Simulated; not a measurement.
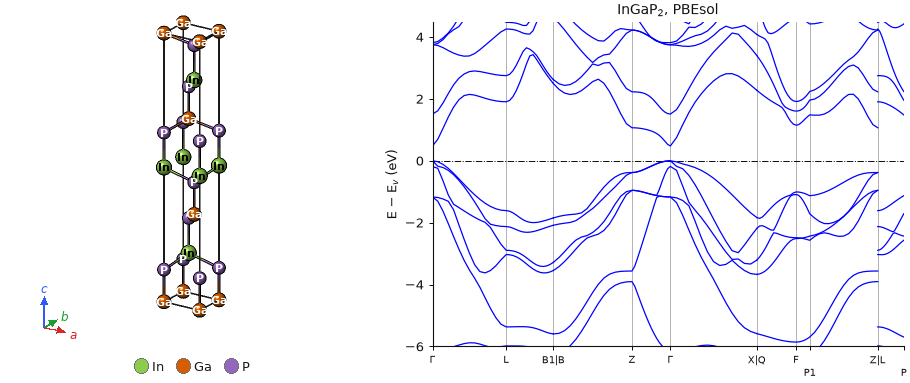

Band structure, beside the structure. Energies are counted from the top of the valence band.

System: InGaP2, space group R3m, 4 atoms in the primitive cell; a = 4.055 Å, c = 19.903 Å (hexagonal axes).

Level of theory: PBEsol, built-in PAW, no spin polarisation, no spin-orbit coupling, 8×8×8 k mesh, 420 eV cutoff, Fermi-Dirac smearing of 0.05 eV.

Metal, semiconductor or insulator, and what is the gap?

The bands leave a gap. The gap along this path is 0.48 eV and direct: both edges lie at Γ.

How many bands meet at the valence-band top?

Two bands meet at the valence-band top at Γ: it is doubly degenerate (spin aside). The next level lies only 0.18 eV lower.

How much do the top valence band and the lowest conduction band disperse along the path?

The top valence band spans 2.0 eV and the lowest conduction band 2.9 eV.

Spin-orbit coupling is left out, which matters for In. The PAW data sets were made with another functional. LDA, GGA and most meta-GGA functionals understate gaps. The cell comes from a database of computed structures, and whether it is the stable form of this composition wasn't checked. In reduced coordinates of the cell that was run, L is (0.5, 0, 0), B1 is (0.5, 0.187, −0.187), B is (0.813, 0.5, 0.187), Z is (0.5, 0.5, 0.5), X is (0.344, 0, −0.344), Q is (0.656, 0.344, 0), F is (0.5, 0.5, 0), P1 is (0.656, 0.656, 0.187) and P is (0.813, 0.344, 0.344).

Timing: a run of the PBEsol band structure behind this (4 atoms in its input) took 43 s of wall time on one thread of Intel Xeon at 2.3 GHz, with a peak memory of 0.51 GiB. The command was `dft run input.yaml --threads 1 --pin off --max-ram 3584MiB --backend cpu --events-out ev --progress --plain --runs-dir out`. The host was shared, and the program was a development build.
